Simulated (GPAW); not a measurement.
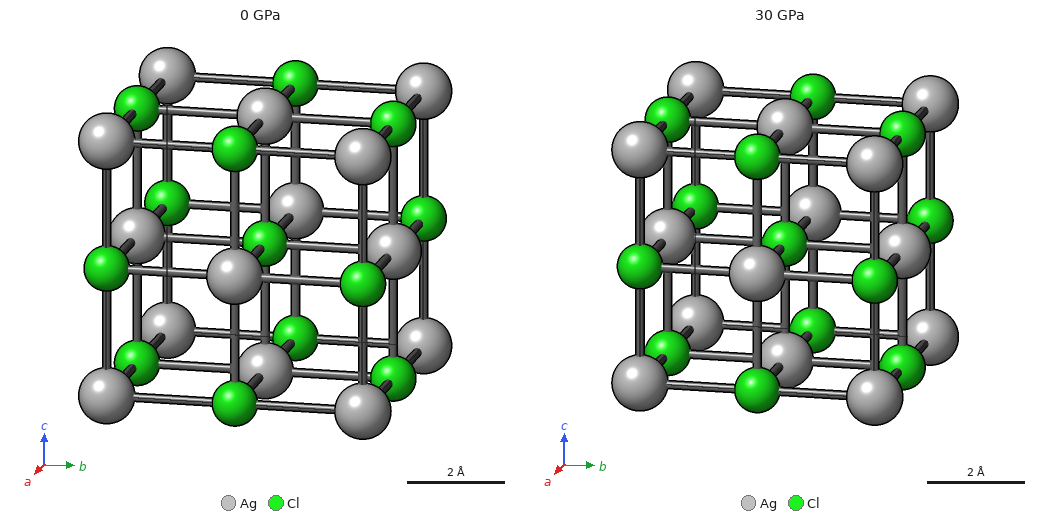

AgCl, rock salt (NaCl type), space group Fm-3m (No. 225), relaxed (cell and atoms) under a series of hydrostatic pressures; the conventional cell is drawn at the lowest and the highest, to one scale (sticks follow a distance rule). The start was a structure as deposited in the Crystallography Open Database.

Alike in all runs: GPAW 26.7.0; functional PBEsol; potentials PAW data sets generated in the run's folder for this functional; cutoff 600 eV; k mesh 8 × 8 × 8 on the run's cell of 2 atoms; occupations fermi-dirac, width 0.05 eV; no spin polarisation; no spin-orbit coupling.

```tsv
pressure (GPa)	volume (Å³/atom)	a (Å)	gap (eV)
0.0	20.241	5.451	0.70
2.0	19.604	5.393	0.70
4.9	18.844	5.322	0.71
10.0	?	?	?
19.9	16.501	5.092	0.81
29.8	15.566	4.994	0.89
```

Fit a third-order Birch-Murnaghan equation to the rows given and use it to fill in the volume that is left out.

The fit gives V0 = 20.24 Å³/atom, B0 = 57 GPa and B0′ = 5.2, which puts the volume at 10.0 GPa at 17.85 Å³/atom. The run gave volume 17.849 Å³/atom; a 5.227 Å; gap 0.74 eV.

How does the gap move over the whole range?

It widens from 0.70 to 0.89 eV.

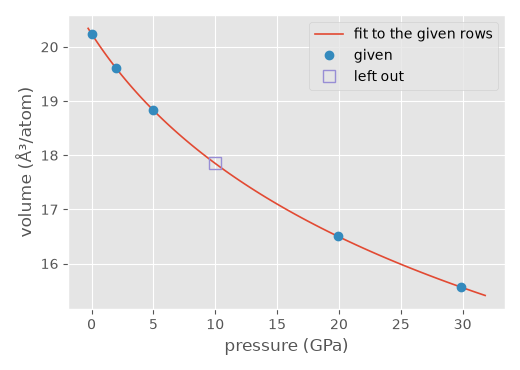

Volume against pressure, with the fit. The structure was kept in its own symmetry, so a change to another phase within this range wouldn't be seen. Gaps are the least found on the k-mesh, which can miss the band edges.

Caveat: later steps reuse the first step's grids.

Timing: 6 timed runs behind this (PBEsol cell relaxation; inputs of 2 atoms) took 65 s to 2.1 min of wall time each (median 1.7 min), on one thread of AMD EPYC 7R43 (Zen 3). The hosts were shared with other jobs.
